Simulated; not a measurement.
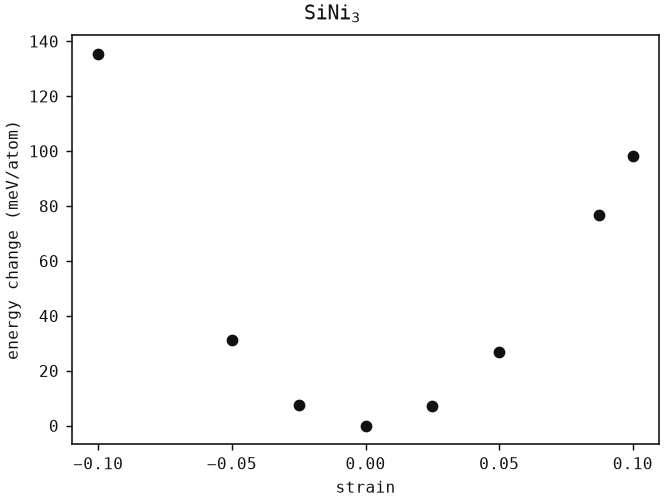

The figure shows the energy change against strain for SiNi₃, space group Pm-3m (No. 221).

The given structure:
```yaml
crystal:
  lattice:
    - [3.46125, 0.00000, 0.00000]
    - [0.00000, 3.46125, 0.00000]
    - [0.00000, 0.00000, 3.46125]
  atoms:
    - { symbol: Si, position: [0.00000, 0.00000, 0.00000] }
    - { symbol: Ni, position: [0.00000, 0.50000, 0.50000] }
    - { symbol: Ni, position: [0.50000, 0.00000, 0.50000] }
    - { symbol: Ni, position: [0.50000, 0.50000, 0.00000] }
```

Computed with an electronic-structure code: homogeneous strain of a crystal along one Voigt pattern with engineering shear, fractional coordinates fixed, by plane-wave density functional theory with PAW datasets, free energies less that of the undisturbed cell; scalar-relativistic. Level: PBEsol, no spin polarisation.

wave cutoff 420 eV; k mesh 14×14×14; occupations Gaussian; smearing width 0.15 eV; k shift (0, 0, 0) (mesh steps); start relaxed; strain pattern (0, 1, 0, 0, 0, 0) (xx yy zz yz xz xy with engineering shear).

The points at strain −0.0750 and 0.0750 are left out of the plot. What values does the calculation give there?

```tsv
strain	energy change (meV/atom)
-0.0750	73
0.0750	58
```

Caveats: no spin polarisation, a magnetic state may lie lower.

Time and hardware: 10 of the runs behind this (PBEsol single point; inputs of 4 atoms) took 14 to 24 s of wall time each (median 20 s), on one thread of Intel Xeon Platinum 8259CL (Skylake/Cascade Lake). Launch command: `dft run input.yaml --threads 1 --pin off --max-ram 2560MiB --backend cpu --events-out ev --progress --plain --runs-dir out`. The hosts were shared, so the times are rough. The program was a development build.
